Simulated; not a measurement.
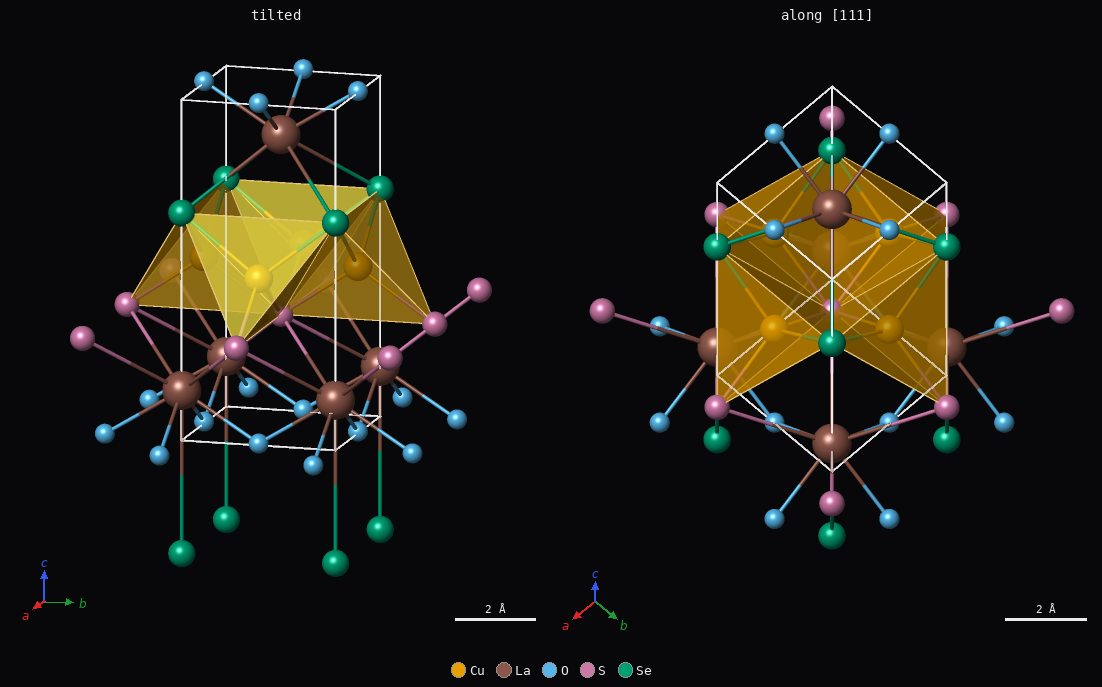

The figure gives a polyhedral picture of the atoms, viewed slightly off an axis and along [111]. The edges of the conventional unit cell are marked. A few atoms beyond the faces are included.

The solid is La$_{2}$Cu$_{2}$SeSO$_{2}$. It belongs to space group P4mm (No. 99) and has a primitive tetragonal lattice. The cell has 8 atoms, namely 2 La, 2 Cu, 1 Se, 1 S, 2 O.

The model was built from a structure listed in the Materials Project. What is shown is the relaxed result from DFT PBE+U, scalar-relativistic, plane waves, PAW.

Time and hardware: the PBE+U cell relaxation behind this took 1.7 min (wall time) on 8 threads of Intel Xeon at 2.5 GHz (Skylake/Cascade Lake). Shared host; development build.
